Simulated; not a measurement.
**Geometry relaxation of Si24H4O (part 1 of 4)**

- system: Si24H4O (slab, 29 atoms in the cell)
- method: DFT PBE+D3(BJ), scalar-relativistic, plane waves, PAW, spin-polarised

The structure derives from an entry of the Crystallography Open Database. The input holds or restrains some coordinates. Figures and captions count atoms from 1; the log counts them from 0 in places.

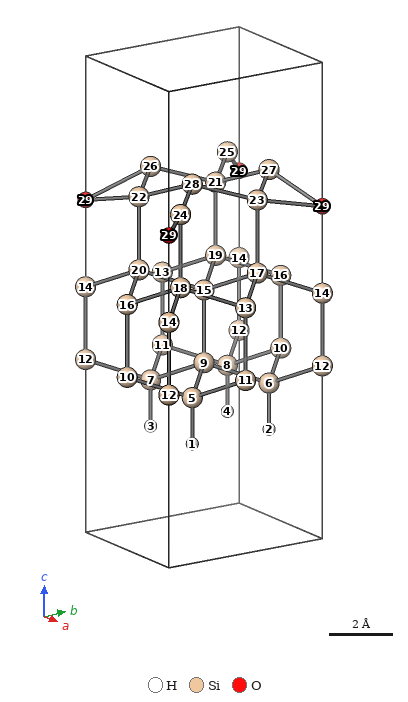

The input geometry (ball-and-stick view of the cell of the calculation, with the vacuum cut short, seen slightly off an axis; atoms are numbered from 1 in the order of the input).

Input:
```yaml
crystal:
  lattice:
    - [7.6671912444, 0.0, 0.0]
    - [-3.8335956222, 6.6399823934, 0.0]
    - [0.0, 0.0, 27.532764866]
  atoms:
    - { symbol: H, position: [0.6666666667, 0.3333333333, 0.308723081] }
    - { symbol: H, position: [0.6666666667, 0.8333333333, 0.308723081] }
    - { symbol: H, position: [0.1666666667, 0.3333333333, 0.308723081] }
    - { symbol: H, position: [0.1666666667, 0.8333333333, 0.308723081] }
    - { symbol: Si, position: [0.6666666667, 0.3333333333, 0.3628404212] }
    - { symbol: Si, position: [0.6666666667, 0.8333333333, 0.3628404212] }
    - { symbol: Si, position: [0.1666666667, 0.3333333333, 0.3628404212] }
    - { symbol: Si, position: [0.1666666667, 0.8333333333, 0.3628404212] }
    - { symbol: Si, position: [0.5, 0.5, 0.3912621737] }
    - { symbol: Si, position: [0.5, 0.0, 0.3912621737] }
    - { symbol: Si, position: [0.0, 0.5, 0.3912621737] }
    - { symbol: Si, position: [0.0, 0.0, 0.3912621737] }
    - { symbol: Si, position: [0.0, 0.5, 0.4765823043] }
    - { symbol: Si, position: [0.0, 0.0, 0.4765823043] }
    - { symbol: Si, position: [0.5, 0.5, 0.4765823043] }
    - { symbol: Si, position: [0.5, 0.0, 0.4765823043] }
    - { symbol: Si, position: [0.8333333333, 0.6666666667, 0.5046439097] }
    - { symbol: Si, position: [0.8333333333, 0.1666666667, 0.5046439097] }
    - { symbol: Si, position: [0.3333333333, 0.6666666667, 0.5046439097] }
    - { symbol: Si, position: [0.3333333333, 0.1666666667, 0.5046439097] }
    - { symbol: Si, position: [0.3333333333, 0.6666666667, 0.5904856794] }
    - { symbol: Si, position: [0.3333333333, 0.1666666667, 0.5904856794] }
    - { symbol: Si, position: [0.8333333333, 0.6666666667, 0.5904856794] }
    - { symbol: Si, position: [0.8333333333, 0.1666666667, 0.5904856794] }
    - { symbol: Si, position: [0.1666666667, 0.8333333333, 0.6134606363] }
    - { symbol: Si, position: [0.1666666667, 0.3333333333, 0.6134606363] }
    - { symbol: Si, position: [0.6666666667, 0.8333333333, 0.6134606363] }
    - { symbol: Si, position: [0.6666666667, 0.3333333333, 0.6134606363] }
    - { symbol: O, position: [0.0, 0.0, 0.5785930883], spin: 2.0 }
basis:
  ecutwfc: 420
kpoints:
  mp_grid: { grid: [6, 6, 1] }
hamiltonian:
  xc: pbe
  dispersion: d3bj
scf:
  occupations: { method: gaussian, width: 0.05 }
output:
  forces: true
  eigenvalues: true
  populations: true
  write_density: true
  write_potential: true
  elf: true
  volumetric_format: npy
magnetization:
  spin_polarized: true
relax:
  adjacent_minimum: "off"
  f_tol: 0.03
  max_steps: 70
  constraints: [{ sites: [0, 1, 2, 3, 4, 5, 6, 7, 8, 9, 10, 11] }]
efield:
  axis: 3
  dipole_correction: true
```

Command:
```bash
dft run input.yaml --threads 2 --pin off --max-ram 5120MiB --backend cpu --events-out ev --progress --plain --runs-dir out
```

The program's output:
```
Engine: dft, x86_64-unknown-linux-gnu
Pseudopotentials: kind: paw
Pseudopotential: H, paw, valence charge 1, recommended cutoff 420 eV (normal), H.paw
Pseudopotential: Si, paw, valence charge 4, recommended cutoff 420 eV (normal), Si.paw
Pseudopotential: O, paw, valence charge 6, recommended cutoff 420 eV (normal), O.paw
Functional definition: PBE
  parameter kappa = 0.804
  parameter beta = 0.06672455060314922
  exchange = pbe_x(kappa = kappa, mu = beta*pi^2/3)
  correlation = pbe_c(beta = beta)
Crystal: 29 atoms, lattice volume = 1401.693 Å³
Basis set: ecut = 420 eV, 27327 PW (Γ), exchange–correlation on 108×108×384 points (8 copies of the dense FFT grid, shifted against one another)
Bands: 83, of which v1, the nominal top of the filled ones, is band 53 counted from 1 (52 counted from 0)
Symmetry: 6 space group operations
k-points: 7 of 36 (time reversal used)
Non-local potential: H, projectors of the file, l = 0: 2, l = 1: 1
Non-local potential: Si, projectors of the file, l = 0: 2, l = 1: 2, l = 2: 2
Non-local potential: O, projectors of the file, l = 0: 2, l = 1: 2, l = 2: 1
PAW form: soft (Blöchl's): semilocal exchange-correlation on the pseudo side does not see the compensation charge
PAW one-centre angular grid: H, 110 points (default); XC on 64 Gauss nodes
PAW one-centre angular grid: Si, 110 points (default); XC on 64 Gauss nodes
PAW one-centre angular grid: O, 110 points (default); XC on 64 Gauss nodes
Initial density: superposition of atomic densities (neutral atoms: chi_scale 0, normalization atom)
Starting moments: Σ|m| = 2 μB on 1 of 29 sites
Initial wavefunctions: pseudopotential atomic-orbital guess
Functional: x = pbe(κ = 0.804, μ = 0.2195149727645171), c = pbe(β = 0.06672455060314922)
SCF iter   1: F=—  HF=-15892.820357 eV  |F-HF|=—  |Δ(HF+E_count)|=         —  Δρ=2.81e-2 (↑1.64e-2 ↓2.81e-2)  dr2=2.43e1  dr2_m=2.25e0  M=0.813 μB ∫|m|=1.007 μB  β_m=0.30  ethr=3.10e-3  p=0.000 e·Å  D=2.49e-8 V/Å  ΔV_dip=-0.00 eV  dr2_dipole=3.39e-1  V_vac-E_F(+/−)=6.22/6.22 eV  ⟨swp⟩=7.9  Hψ=6538  notcnv=0  defer=123
efield: sawtooth ramp at fractional position 0.9111 (placed from the atoms, in the widest stretch of the axis that holds none; the zero of the levels goes with the place), width 0.1000; the density the first Hamiltonian is built on has a dipole p = 0.000 e·Å; the dipole correction subtracts the counter field D = 2.49e-8 V/Å, which shifts the + side's vacuum level by -0.00 eV against the − side's; the planar-averaged density in the ramp window peaks in size at 4.3e-7 e/Å³
preconditioner: auto → LDOS  [metal: Δε(μ)=0.012 eV  Ē_g=8.294 eV  σ=0.050 eV  W_gap=0.13  n_scr=122 (ndim 8)  ℏωp=10.1 eV  f_vac=0.562  D(μ)=21.19/eV (n_scr^D=86)]
spin=Collinear: LDOS preconditioning applied to the charge; magnetization (m = ρ↑ − ρ↓) channel mixes plain (no charge-response kernel on spin).
SCF iter   2: F=—  HF=-15890.929352 eV  |F-HF|=—  |Δ(HF+E_count)|=    1.89e0  Δρ=2.09e-2 (↑1.10e-2 ↓2.09e-2)  dr2=1.50e1  dr2_m=1.12e0  M=1.070 μB ∫|m|=1.215 μB  β_m=0.30  ethr=3.10e-3  p=-0.135 e·Å  D=-1.75e-2 V/Å  ΔV_dip=0.48 eV  dr2_dipole=4.21e-1  V_vac-E_F(+/−)=5.92/5.44 eV  ⟨swp⟩=1.9  Hψ=1750  notcnv=0  defer=215  κ⁻¹=1.0e0(r=1)
SCF iter   3: F=—  HF=-15888.526497 eV  |F-HF|=—  |Δ(HF+E_count)|=    2.40e0  Δρ=8.65e-3 (↑5.19e-3 ↓8.65e-3)  dr2=2.58e0  dr2_m=4.54e-1  M=1.278 μB ∫|m|=1.362 μB  β_m=0.30  ethr=3.10e-3  p=-0.372 e·Å  D=-4.80e-2 V/Å  ΔV_dip=1.32 eV  dr2_dipole=5.07e-1  V_vac-E_F(+/−)=5.04/3.72 eV  ⟨swp⟩=3.1  Hψ=1779  notcnv=0  defer=215  κ⁻¹=7.5e-3(r=2)
SCF iter   4: F=—  HF=-15888.554732 eV  |F-HF|=—  |Δ(HF+E_count)|=   2.82e-2  Δρ=6.97e-3 (↑3.26e-3 ↓6.97e-3)  dr2=1.47e0  dr2_m=2.76e-1  M=1.444 μB ∫|m|=1.510 μB  β_m=0.30  ethr=2.43e-3  p=-0.165 e·Å  D=-2.13e-2 V/Å  ΔV_dip=0.59 eV  dr2_dipole=1.95e-1  V_vac-E_F(+/−)=4.98/4.40 eV  ⟨swp⟩=2.1  Hψ=1437  notcnv=0  defer=306  κ⁻¹=3.0e-3(r=3)
SCF iter   5: F=—  HF=-15888.504649 eV  |F-HF|=—  |Δ(HF+E_count)|=   5.01e-2  Δρ=4.81e-3 (↑4.81e-3 ↓2.38e-3)  dr2=3.97e-1  dr2_m=1.41e-1  M=1.523 μB ∫|m|=1.572 μB  β_m=0.30  ethr=1.39e-3  p=-0.050 e·Å  D=-6.40e-3 V/Å  ΔV_dip=0.18 eV  dr2_dipole=4.12e-2  V_vac-E_F(+/−)=4.48/4.30 eV  ⟨swp⟩=2.6  Hψ=1351  notcnv=0  defer=307  κ⁻¹=9.2e-4(r=4)
SCF iter   6: F=—  HF=-15888.532221 eV  |F-HF|=—  |Δ(HF+E_count)|=   2.76e-2  Δρ=4.12e-3 (↑4.12e-3 ↓1.79e-3)  dr2=2.70e-1  dr2_m=9.87e-2  M=1.574 μB ∫|m|=1.617 μB  β_m=0.30  ethr=3.74e-4  p=-0.031 e·Å  D=-3.96e-3 V/Å  ΔV_dip=0.11 eV  dr2_dipole=2.18e-2  V_vac-E_F(+/−)=4.32/4.22 eV  ⟨swp⟩=2.3  Hψ=1462  notcnv=0  defer=301  κ⁻¹=6.3e-4(r=5)
SCF iter   7: F=—  HF=-15888.540378 eV  |F-HF|=—  |Δ(HF+E_count)|=   8.16e-3  Δρ=3.19e-3 (↑3.19e-3 ↓1.62e-3)  dr2=1.04e-1  dr2_m=6.99e-2  M=1.644 μB ∫|m|=1.683 μB  β_m=0.30  ethr=2.55e-4  p=0.032 e·Å  D=4.11e-3 V/Å  ΔV_dip=-0.11 eV  dr2_dipole=8.75e-4  V_vac-E_F(+/−)=4.22/4.33 eV  ⟨swp⟩=2.0  Hψ=978  notcnv=0  defer=303  κ⁻¹=1.4e-4(r=6)
SCF iter   8: F=—  HF=-15888.561171 eV  |F-HF|=—  |Δ(HF+E_count)|=   2.08e-2  Δρ=2.15e-3 (↑2.15e-3 ↓1.87e-3)  dr2=8.93e-3  dr2_m=5.11e-2  M=1.724 μB ∫|m|=1.761 μB  β_m=1.20  ethr=9.77e-5  p=0.034 e·Å  D=4.41e-3 V/Å  ΔV_dip=-0.12 eV  dr2_dipole=7.00e-5  V_vac-E_F(+/−)=4.26/4.38 eV  ⟨swp⟩=1.6  Hψ=1047  notcnv=0  defer=303
Mixer restart at iter 8: flushing history
spin-set hold released at iteration 8 (site moments contracting): the magnetisation degrees of freedom join the quasi-Newton model from the next iteration; the mixer history was flushed
SCF iter   9: F=—  HF=-15888.609338 eV  |F-HF|=—  |Δ(HF+E_count)|=   4.82e-2  Δρ=6.98e-4 (↑5.87e-4 ↓6.98e-4)  dr2=4.00e-3  dr2_m=4.76e-3  M=1.958 μB ∫|m|=2.005 μB  β_m=0.36  ethr=8.42e-6  p=0.034 e·Å  D=4.38e-3 V/Å  ΔV_dip=-0.12 eV  dr2_dipole=1.74e-4  V_vac-E_F(+/−)=4.28/4.40 eV  ⟨swp⟩=3.0  Hψ=2174  notcnv=0  defer=304
density mixer auto → msr1: a metal under ldos (density of states about μ 0.54 of a free-electron gas's, 122 screened modes)
SCF iter  10: F=—  HF=-15888.625299 eV  |F-HF|=—  |Δ(HF+E_count)|=   1.60e-2  Δρ=4.73e-4 (↑3.27e-4 ↓4.73e-4)  dr2=2.05e-3  dr2_m=1.86e-3  M=1.996 μB ∫|m|=2.066 μB  β_m=0.68  ethr=3.77e-6  p=0.034 e·Å  D=4.39e-3 V/Å  ΔV_dip=-0.12 eV  dr2_dipole=1.45e-4  V_vac-E_F(+/−)=4.31/4.43 eV  ⟨swp⟩=2.2  Hψ=1978  notcnv=0  defer=304
SCF iter  11: F=—  HF=-15888.644762 eV  |F-HF|=—  |Δ(HF+E_count)|=   1.95e-2  Δρ=2.50e-4 (↑2.06e-4 ↓2.50e-4)  dr2=3.62e-4  dr2_m=6.27e-4  M=2.000 μB ∫|m|=2.135 μB  β_m=0.84  ethr=1.94e-6  p=0.034 e·Å  D=4.38e-3 V/Å  ΔV_dip=-0.12 eV  dr2_dipole=1.57e-6  V_vac-E_F(+/−)=4.34/4.46 eV  ⟨swp⟩=3.1  Hψ=2136  notcnv=0  defer=304
SCF iter  12: F=—  HF=-15888.647099 eV  |F-HF|=—  |Δ(HF+E_count)|=   2.34e-3  Δρ=1.37e-4 (↑1.37e-4 ↓1.03e-4)  dr2=9.87e-4  dr2_m=1.37e-4  M=2.000 μB ∫|m|=2.178 μB  β_m=0.75  ethr=3.42e-7  p=0.032 e·Å  D=4.19e-3 V/Å  ΔV_dip=-0.12 eV  dr2_dipole=7.84e-8  V_vac-E_F(+/−)=4.35/4.46 eV  ⟨swp⟩=3.4  Hψ=2222  notcnv=0  defer=307
SCF iter  13: F=—  HF=-15888.647263 eV  |F-HF|=—  |Δ(HF+E_count)|=   1.64e-4  Δρ=6.65e-5 (↑6.65e-5 ↓5.20e-5)  dr2=1.84e-4  dr2_m=3.68e-5  M=2.000 μB ∫|m|=2.192 μB  β_m=0.71  ethr=3.42e-7  p=0.035 e·Å  D=4.50e-3 V/Å  ΔV_dip=-0.12 eV  dr2_dipole=1.75e-5  V_vac-E_F(+/−)=4.34/4.47 eV  ⟨swp⟩=2.0  Hψ=1611  notcnv=0  defer=307
SCF iter  14: F=—  HF=-15888.647350 eV  |F-HF|=—  |Δ(HF+E_count)|=   8.75e-5  Δρ=2.77e-5 (↑2.77e-5 ↓2.49e-5)  dr2=5.95e-5  dr2_m=6.77e-6  M=2.000 μB ∫|m|=2.199 μB  β_m=0.67  ethr=1.74e-7  p=0.032 e·Å  D=4.12e-3 V/Å  ΔV_dip=-0.11 eV  dr2_dipole=2.17e-6  V_vac-E_F(+/−)=4.34/4.46 eV  ⟨swp⟩=2.0  Hψ=1508  notcnv=0  defer=307
SCF iter  15: F=—  HF=-15888.647370 eV  |F-HF|=—  |Δ(HF+E_count)|=   2.01e-5  Δρ=1.08e-5 (↑1.08e-5 ↓1.03e-5)  dr2=1.49e-5  dr2_m=8.00e-7  M=2.000 μB ∫|m|=2.203 μB  β_m=0.61  ethr=2.12e-8  p=0.034 e·Å  D=4.33e-3 V/Å  ΔV_dip=-0.12 eV  dr2_dipole=4.19e-6  V_vac-E_F(+/−)=4.34/4.46 eV  ⟨swp⟩=30.2  Hψ=15757  notcnv=0
SCF iter  16: F=—  HF=-15888.647373 eV  |F-HF|=—  |Δ(HF+E_count)|=   2.99e-6  Δρ=4.74e-6 (↑4.74e-6 ↓4.07e-6)  dr2=2.13e-6  dr2_m=9.68e-8  M=2.000 μB ∫|m|=2.205 μB  β_m=0.60  ethr=1.40e-8  p=0.033 e·Å  D=4.25e-3 V/Å  ΔV_dip=-0.12 eV  dr2_dipole=1.86e-7  V_vac-E_F(+/−)=4.35/4.46 eV  ⟨swp⟩=17.0  Hψ=9899  notcnv=0
SCF iter  17: F=-15888.647374 eV  HF=-15888.647375 eV  |F-HF|=1.16e-7  |Δ(HF+E_count)|=   1.49e-6  Δρ=1.86e-6 (↑1.86e-6 ↓1.83e-6)  dr2=5.06e-7  dr2_m=8.94e-9  M=2.000 μB ∫|m|=2.205 μB  ethr=2.01e-9  p=0.033 e·Å  D=4.25e-3 V/Å  ΔV_dip=-0.12 eV  dr2_dipole=2.56e-8  V_vac-E_F(+/−)=4.35/4.46 eV  ⟨swp⟩=16.1  Hψ=8928  notcnv=0
SCF 1 converged in 17 iterations: F = -15888.647374 eV  dr2 = 5.06e-7
  greatest PAW one-centre occupation: 0.883 electrons in one spin orbital (limit 2), on the O atom at site 28 (counted from 0), in its partial waves of l = 0
relax step   1: F+E_penalty+E_count = -15888.64737444 eV  Δ(F+E_penalty+E_count) = +0.000e0 eV  max|allowed force component| = 6.012e-1 eV/Å  Δτ_max = 0.0000 Å  (17 SCF iters, dr2 threshold 2.25e-5 eV, accepted)
Initial density: handed on by an earlier stage of this run
Starting moments: Σ|m| = 2 μB on 1 of 29 sites; this step starts from the density that it was given
Initial wavefunctions: those handed on with the density
iter 1 solved again at ethr=4.66e-5 eV; its pass at ethr=3.10e-3 eV (dr2=4.94e-2 eV) is discarded
```

Time and hardware: the PBE+D3(BJ) relaxation behind this (29 atoms in its input) took 7.3 min on 2 threads of AMD EPYC 9R45 (Zen 5), with a peak memory of 2.6 GiB. The host was shared, so the time is rough. The program was a development build.
